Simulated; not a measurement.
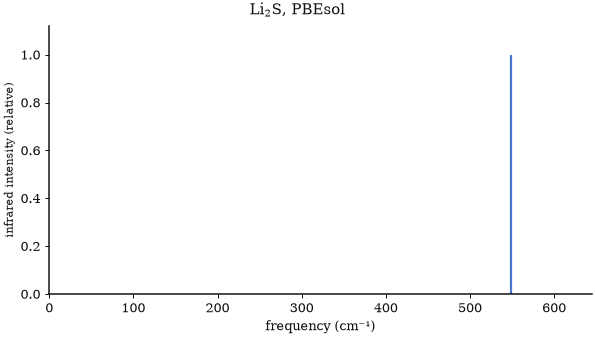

Calculation: infrared-active and silent optical phonons at the zone centre of an insulator with atoms at rest in the given cell, intensity summed over the level, zero macroscopic field, imaginary frequencies are negative; PAW. Level: PBEsol, no spin polarisation.

wave cutoff 420 eV; k mesh 8×8×8; occupations fixed; pressure 25 GPa.

Starting cell:
```xyz
3
Lattice="0.0000 2.5412 2.5412 2.5412 0.0000 2.5412 2.5412 2.5412 0.0000" Properties=species:S:1:pos:R:3 pbc="T T T"
Li    1.2706    1.2706    1.2706
Li    3.8118    3.8118    3.8118
S     0.0000    0.0000    0.0000
```

Infrared spectrum of the zone-centre phonons for Li₂S, space group Fm-3m (No. 225). The spectrum is scaled to its strongest line. These are zero-field (TO) frequencies; inactive modes don't show.

The strongest infrared line is at 548.6 cm⁻¹, the only infrared-active level.

Time and hardware: the PBEsol phonon run behind this took 43 s (wall time) on one thread (processor not recorded). Launch command: `dft run input.yaml --threads 1 --pin off --max-ram 1228MiB --backend cpu --events-out ev --progress --plain --runs-dir out`. The program was a development build.
